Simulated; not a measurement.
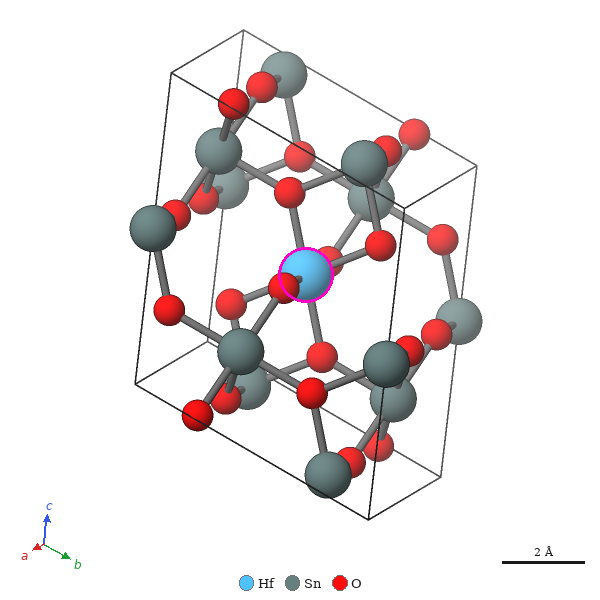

Crystal structure, ball-and-stick style, seen slightly off an axis. The wireframe shows the supercell. The host is SnO2, in a cell of 24 sites, and the cell is neutral. A ring marks the defect's site.

Q: Where does the cell differ from the host, and how?

A: Hafnium on a tin site (a substitutional impurity). It is bonded to six O in a distorted octahedral arrangement at about 2.1 Å. Some metal-metal contacts may not be counted.

The atoms were relaxed in the host's cell with the program, DFT PBEsol, scalar-relativistic, plane waves, PAW.

Cost: the PBEsol relaxation behind this (24 atoms in its input) needed 11 s (wall time) on 8 threads of Arm Neoverse V2, with a peak memory of 1.7 GiB. The machine was shared, so the time is rough. The program was a development build.
